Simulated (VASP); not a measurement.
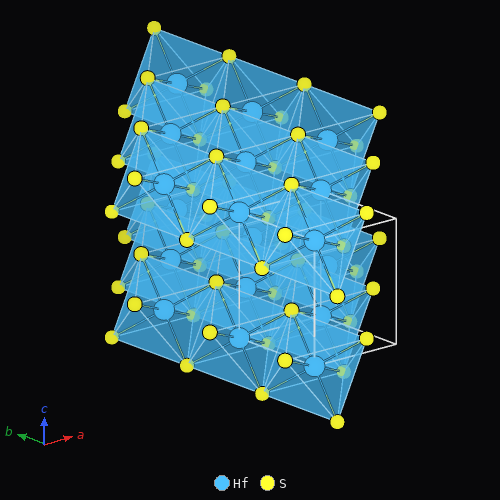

Polyhedra are drawn about Hf (bonds: Hf–S below 2.9 Å); other atoms are plain spheres.

System HfS₂ (space group P-3m1, No. 164); source of the atomic positions: a cell listed in the Materials Project, as set up for an electronic-structure calculation.

What figure surrounds each Hf atom, and what does it share with the other drawn polyhedra?

Answer. Hf: HfS6 octahedron, sharing edges with six neighbours.

How do these polyhedra hang together as a whole?

Answer. They form layers of edge-sharing octahedra parallel to (001).

How far apart are the centres of linked polyhedra?

Answer. Centre to centre across a shared edge: 3.64 Å.

Time and hardware: the PBEsol single point behind this (3 atoms in its input) took 40 s of wall time on one MPI rank of Intel Xeon Platinum 8488C (Sapphire Rapids). The host was shared with other jobs.
